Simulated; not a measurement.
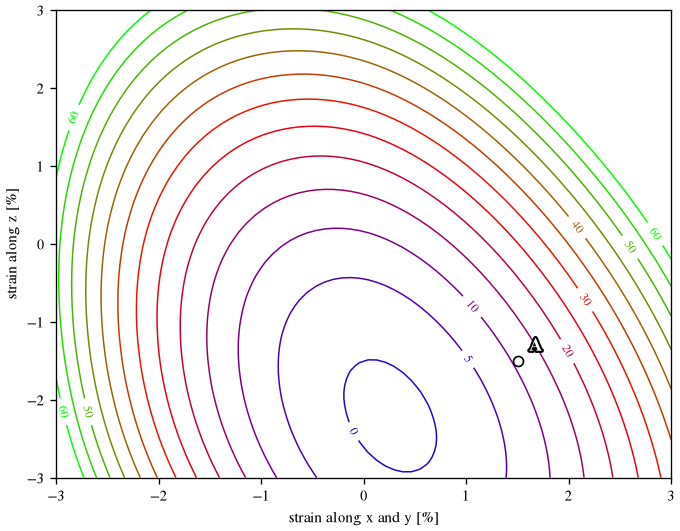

Mo (P6/mmm, No. 191; 1 atom in the cell). The cell is strained homogeneously, by one strain along x and y and another along z, with fractional coordinates fixed (x along [1 0 0], z along [0 0 1] of the conventional cell). The first coordinate is: strain along x and y; the second: strain along z. The grid has 5 × 5 points. Points are written as (first, second). All energies are given in meV/atom relative to the lowest grid point. The reference cell is the one listed in the database, not relaxed at this level. Theory: DFT PBEsol, scalar-relativistic, plane waves, PAW. Settings: cutoff 420 eV, k-mesh 18×18×18, gaussian smearing 0.15 eV, no spin polarisation.

The picture shows contour lines labelled in meV/atom (none above 60), the point A. Between grid points the surface is interpolated.

> Is A at rest? If not, where is it pushed?

A, at (1.5 %, −1.5 %), is not a stationary point. The computed force is 15 meV/atom for each 1 % towards smaller values of strain along x and y and 6.3 meV/atom for each 1 % towards smaller values of strain along z.
